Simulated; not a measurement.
System: Cu, space group I4/mmm (No. 139).

Structure:
```
CELL_PARAMETERS angstrom
-1.44279 1.44279 1.37608
1.44279 -1.44279 1.37608
1.44279 1.44279 -1.37608
ATOMIC_POSITIONS crystal
Cu 0.00000 0.00000 0.00000
```

Calculation: plane-wave DFT, no spin polarisation; energies at scaled volumes of the given cell, shape and fractions fixed, counted from the fit's minimum, third-order Birch-Murnaghan fit. Level: HSE06.

- k mesh: 8×8×8
- occupations: Fermi–Dirac
- smearing width: 0.05 eV
- potentials: built-in PAW
- wave cutoff: 420 eV
- density cutoff: 1680 eV

Predict the energy and pressure against volume. The volume takes the values 10.77, 11.00, 11.23, 11.46, 11.69, 11.92, 12.15 Å³/atom.

A third-order Birch–Murnaghan fit gives V0 = 12.06 Å³/atom, B0 = 123 GPa and B′ = 5.5. The energy falls from 67.24 meV/atom at volume 10.77 Å³/atom to 0.25 meV/atom at 12.15 Å³/atom. The pressure falls from 18.87 GPa at volume 10.77 Å³/atom to −0.99 GPa at 12.15 Å³/atom, and changes sign near 12.05 Å³/atom.

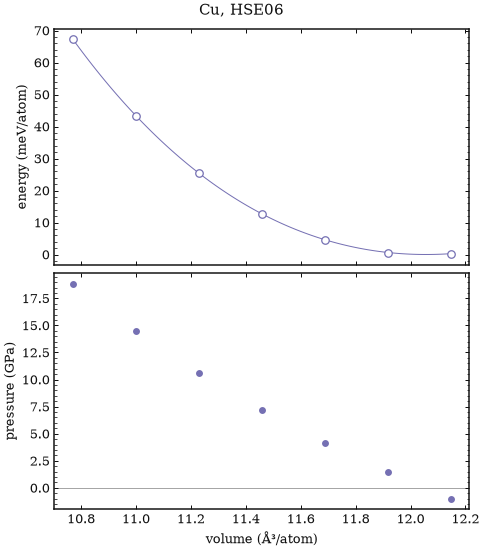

Caveats: coarse k mesh; the atomic fractions, and in a volume scan the shape, are frozen while scaling, which makes layered, chain and framework solids too stiff.

Run time: a run of the HSE06 equation of state behind this took 2.6 min (wall time) on 2 threads of AMD EPYC 7R13 (Zen 3). The host was shared, so the time is rough. The program was a development build.
